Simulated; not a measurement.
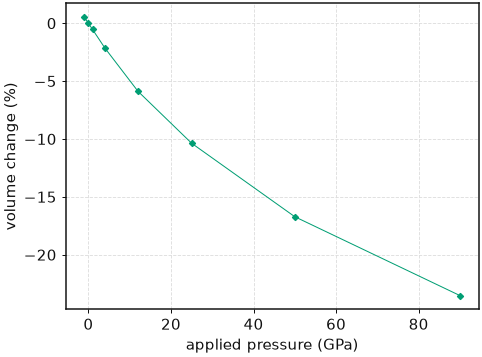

The figure shows the volume change against applied pressure for SiNi, space group Pmmn (No. 59).

The given structure:
```xyz
4
Lattice="2.9948 0.0000 0.0000 0.0000 3.2346 0.0000 0.0000 0.0000 4.6725" Properties=species:S:1:pos:R:3 pbc="T T T"
Si    1.4974    1.6173    3.9370
Si    0.0000    0.0000    0.7355
Ni    1.4974    1.6173    1.6041
Ni    0.0000    0.0000    3.0684
```

Computed with an electronic-structure code: volume, enthalpy and cell of a crystal along a series of hydrostatic pressures at zero temperature, keeping its symmetry; changes are against the given cell; the k mesh follows the cell and the gap; plane waves with PAW datasets, Γ-centred k mesh. Level: PBEsol, no spin polarisation.

wave cutoff 420 eV; occupations Gaussian; k mesh at zero pressure 14×12×10; smearing width at zero pressure 0.1 eV.

From this curve and the settings, what does the calculation give for the change of a, change of b and change of c at the same points?

The change of a falls from 0.29 % at applied pressure −1 GPa to −16.12 % at 90 GPa. The change of b goes from 0.14 % at applied pressure −1 GPa to −3.15 % at 90 GPa, not monotonically, with a high of 1.10 % at 12 GPa. The change of c falls from 0.11 % at applied pressure −1 GPa to −5.86 % at 90 GPa.

| applied pressure (GPa) | change of a (%) | change of b (%) | change of c (%) |
| --- | --- | --- | --- |
| −1 | 0.29 | 0.14 | 0.11 |
| 0 | 0.00 | 0.00 | 0.00 |
| 1 | −0.36 | −0.07 | −0.10 |
| 4 | −2.23 | 0.42 | −0.32 |
| 12 | −6.00 | 1.10 | −0.95 |
| 25 | −8.53 | 0.08 | −2.08 |
| 50 | −12.47 | −1.11 | −3.77 |
| 90 | −16.12 | −3.15 | −5.86 |

Limits of the calculation: far from the equilibrium volume; no spin polarisation, a magnetic state may lie lower.

Time and hardware: 8 timed runs behind this (inputs of 4 atoms) took 29 s to 4.2 min of wall time each (median 2.3 min), on 1 to 4 threads of Arm Neoverse V1 or Intel Xeon Platinum 8488C (Sapphire Rapids). Of these: PBEsol cell relaxation, 29 s on 4 threads. Launch command of the longest: `dft run input.yaml --threads 1 --pin off --max-ram 2560MiB --backend cpu --events-out ev --progress --plain --runs-dir out`. The hosts were shared with other jobs. The program was a development build.
